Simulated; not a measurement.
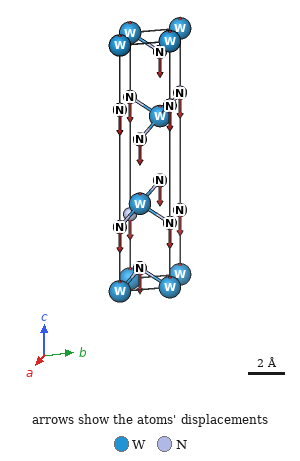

Phonons of crystalline WN2 at 1.02 times its rest volume, space group R-3m (No. 166), at the zone centre. The optical levels lie at 339i (×2), 478, 612 (×2), 669 cm⁻¹. One mode is drawn. The red arrows are the displacements of the atoms (eigenvector over the root of the mass), of arbitrary overall length and sign. Style: ball-and-stick. Shown: the conventional cell (3 times the calculation's cell), slightly off an axis. Lengths and directions refer to the drawn axes.

All numbers below come from DFT PBE+D3(BJ), scalar-relativistic, plane waves, PAW. Settings: plane-wave cutoff 420 eV; k-point mesh 12 × 12 × 12; occupations gaussian; smearing width 0.01 eV; no spin polarisation.

Frequencies are those without the non-analytic (LO–TO) term.

To which level does it belong?

Answer. The level at 478 cm⁻¹. This is the A₂u mode, optical level 2 of 4, counted from below (1 lower level is imaginary, so the structure is unstable), infrared-active by symmetry. The N sublattice moves against the W sublattice, along c; the kinetic energy is shared as N 87 %, W 13 %.

The PBE+D3(BJ) phonon run behind this needed 5.1 min on one thread of Intel Xeon at 2.5 GHz (Skylake/Cascade Lake), with a peak memory of 1.1 GiB. The command was `dft run input.yaml --threads 1 --pin off --max-ram 3072MiB --backend cpu --events-out ev --progress --plain --runs-dir out`. The host was shared, and the program was a development build.
